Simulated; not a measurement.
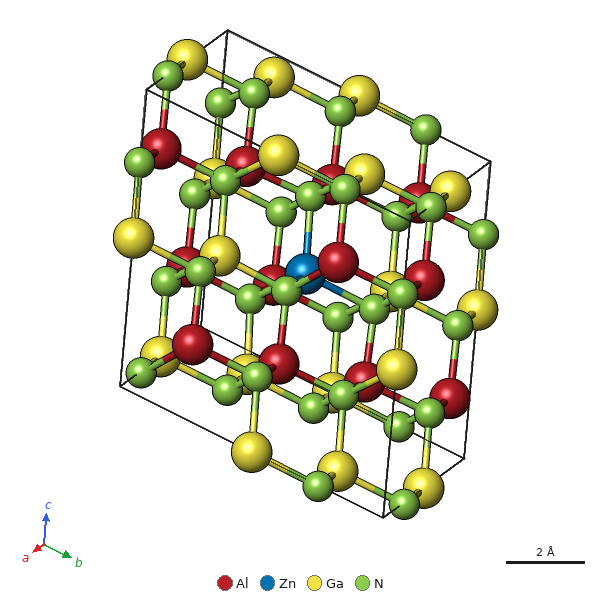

View slightly off an axis, drawn as a ball-and-stick model. Atoms at the boundary of the supercell (the box) are drawn once for each face, edge or corner they touch. The host is AlGaN₂, in a cell of 32 sites, and the cell carries a charge of +1.

Q: How does this supercell depart from the perfect host?

A: Zinc on a gallium site (a substitutional impurity). It is bonded to four N in a tetrahedral arrangement at about 2.0 Å.

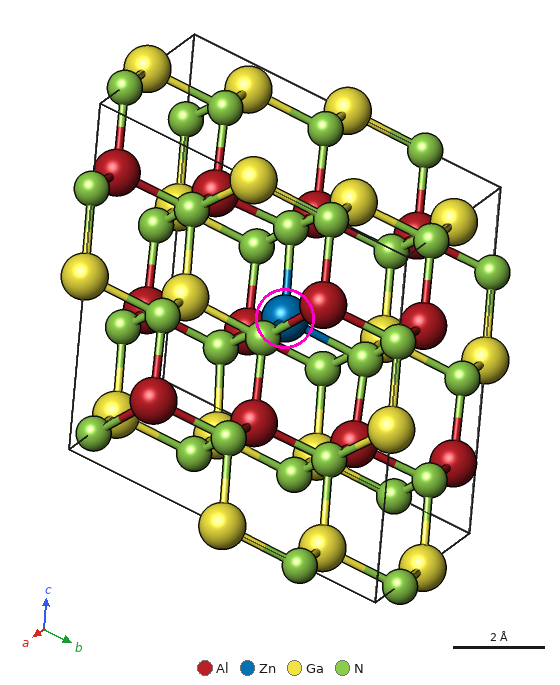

The same cell with a ring at the defect's site.

The atoms were relaxed in the host's cell with DFT PBE, scalar-relativistic, plane waves, PAW.

Cost: a run of the PBE relaxation behind this (32 atoms in its input) needed 33 s of wall time on 4 threads of Arm Neoverse V1, with a peak memory of 1 GiB. The machine was shared, so the time is rough. The program was a development build.
